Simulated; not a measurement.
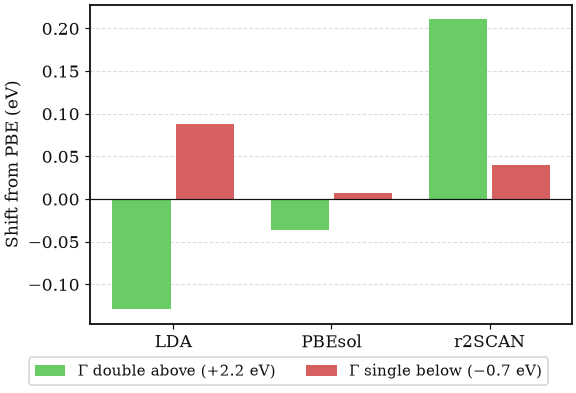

Levels near the Fermi level of zincblende HfN, space group F-43m, 2 atoms in the primitive cell (cubic a = 4.910 Å), a metal, by four methods on one cell, as shifts from PBE. Each level is counted from the Fermi level of its run and named by k point, degeneracy (spin aside) and side; the legend gives its PBE energy.

### Which method departs most from PBE, and how?

r2SCAN: it moves Γ double above by +0.21 eV and Γ single below by +0.04 eV.

| method | Γ double above (eV) | Γ single below (eV) |
| --- | --- | --- |
| LDA | 2.10 | −0.59 |
| PBE | 2.23 | −0.67 |
| PBEsol | 2.20 | −0.67 |
| r2SCAN | 2.44 | −0.63 |

Settings. LDA: all-electron LAPW, 9×9×9 k mesh, Fermi-Dirac smearing of 0.05 eV. PBE: all-electron LAPW, 9×9×9 k mesh, Fermi-Dirac smearing of 0.05 eV. PBEsol: all-electron LAPW, 9×9×9 k mesh, Fermi-Dirac smearing of 0.05 eV. r2SCAN: all-electron LAPW, 9×9×9 k mesh, Fermi-Dirac smearing of 0.05 eV. No run carries moments or holds spin-orbit coupling.

Spin-orbit coupling is left out, which matters for Hf. The usual form of HfN is rocksalt. The Fermi levels are those of this mesh and smearing.

Wall times with 2 atoms in the input: LDA band structure, 22 s; PBE band structure, 25 s; PBEsol band structure, 25 s; r2SCAN single point, 39 s. They ran on one thread of AMD EPYC 7R43 (Zen 3) or Arm Neoverse V1. The times give a sense of scale, and aren't a controlled comparison. The hosts were shared, so the times are rough. The program was a development build.
